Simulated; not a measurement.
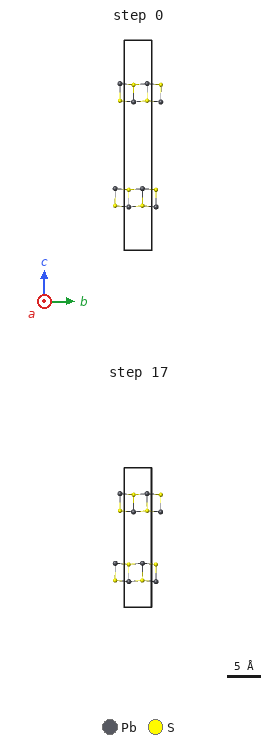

The structure of a crystal of PbS (built on the database structure type) before (top) and after (bottom) a relaxation, at one scale.

The picture is a ball-and-stick view of the cell of the calculation, seen along the a axis.

These are results of DFT, PBE-D3(BJ), plane waves, PAW, not measurements.

The input:
```yaml
crystal:
  lattice:
    - [2.98372052, -2.98370968, 0.0]
    - [2.98372052, 2.98370968, 0.0]
    - [0.0, 0.0, 32.51740387]
  atoms:
    - { symbol: Pb, position: [0.83701531, 0.16298469, 0.20620021] }
    - { symbol: Pb, position: [0.16298469, 0.83701531, 0.79379979] }
    - { symbol: Pb, position: [0.33701531, 0.66298469, 0.29379979] }
    - { symbol: Pb, position: [0.66298469, 0.33701531, 0.70620021] }
    - { symbol: S, position: [0.16172904, 0.83827096, 0.71202147] }
    - { symbol: S, position: [0.83827096, 0.16172904, 0.28797853] }
    - { symbol: S, position: [0.66172904, 0.33827096, 0.78797853] }
    - { symbol: S, position: [0.33827096, 0.66172904, 0.21202147] }
kpoints:
  mp_grid: { grid: [6, 6, 2] }
hamiltonian:
  xc: pbe
  dispersion: d3bj
scf:
  occupations: { method: fermi_dirac, width: 0.02 }
relax:
  f_tol: 0.005
  cell: {}
output:
  write_density: true
  write_potential: true
  elf: true
  volumetric_format: npy
```

Run as
```bash
dft run input.yaml --threads 4 --pin off --max-ram 5529MiB --backend cpu --events-out ev --progress --plain --runs-dir out
```

**What changed between the two?**

The run was cut off at its time limit before the relaxation converged, so the last structure is only a point on the way. The energy falls by 56.3 meV per cell of the calculation in 16 accepted moves (17 points after the start). Largest force component: 0.11 eV/Å at the start, 0.11 eV/Å at the end. The pressure goes from −0.02 to 0.11 GPa. The line search rejected the trial step at point 11 of the run, counted from 0. The largest moves relative to the cell, 0.47 Å, are those of Pb1, Pb2, Pb3 and Pb4. Pb1 goes along −c. Largest moves by element: Pb 0.47 Å, S 0.43 Å. The drawn cell changes as follows: a = b 4.220 → 4.207 Å (−0.3 %), c 32.517 → 21.576 Å (−33.6 %); the volume changes by −34.0 %. Some distances before and after: Pb1–S8 2.982 → 2.951 Å, Pb1–S8 (another image) 2.997 → 3.009 Å, Pb1–S8 (another image) 2.990 → 2.980 Å. The space group stays Cmce (No. 64).

The PBE-D3(BJ) relaxation behind this (8 atoms in its input) was stopped at its time limit after 5.8 min of wall time on 4 threads of Intel Xeon at 2.5 GHz (Skylake/Cascade Lake), with a peak memory of 1.3 GiB. The host was shared with other jobs. The program was a development build.
